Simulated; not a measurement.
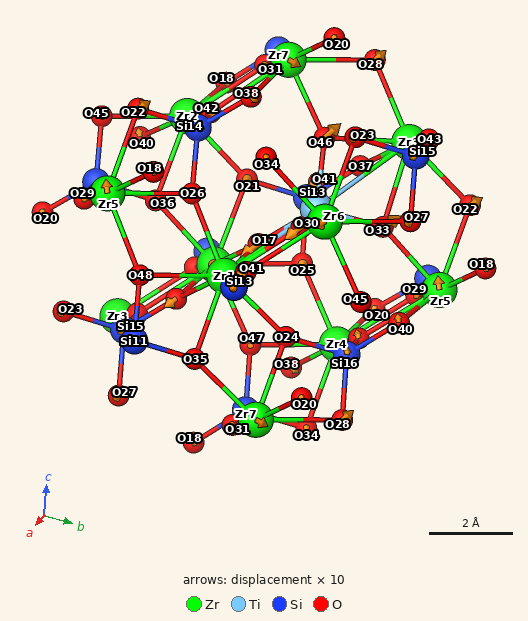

This is a relaxation of a defect cell of composition Zr8TiSi7O32 (cell charge −1). The starting structure is drawn; orange arrows show the displacements, magnified 10 times.

A ball-and-stick model of the atoms within 5.8 Å of the atom that moves most (axes of the cell of the calculation), seen slightly off an axis.

Case: Ti on a Si site (b), charge -1, atoms relaxed at the host's cell.

Level of theory: DFT PBE, scalar-relativistic, plane waves, PAW. (plane-wave cutoff 420 eV; k-point mesh 2 × 2 × 2; occupations gaussian; smearing width 0.01 eV; mesh shifted by (0.5, 0.5, 0.5); collinear spin; atoms relaxed in a fixed cell; force threshold 0.025 eV/Å; at most 45 steps)

> Which element moves most?

Oxygen: up to 0.060 Å, against 0.038 Å for zirconium.

> Describe the change and its energy.

The energy falls by 0.170 eV per cell of the calculation in 6 accepted moves (7 points after the start). Largest force component: 0.84 eV/Å at the start, 0.0044 eV/Å at the end. 1 step only repeated the SCF at the same geometry. The largest moves, 0.060 Å, are those of O atoms. Largest moves by element: O 0.060 Å, Zr 0.038 Å, Si 0.020 Å. Ti stays in place. The cell stays as it was. Some distances before and after: O–Ti 1.787 → 1.832 Å, O–Zr 2.089 → 2.045 Å, O–Zr 2.252 → 2.210 Å, O–Zr 2.141 → 2.171 Å. Bond angles that change, for instance: O–Ti–O 93.8° → 91.3°, Zr–O–Ti 146.2° → 144.0°, Zr–O–Zr 111.1° → 109.1°. Cost: 6.9 min on 4 threads of Arm Neoverse V2, with other jobs on the host, peak memory 2.6 GiB.

Limits of the set-up: the cell is charged, on a uniform background, and energies carry no finite-size correction.
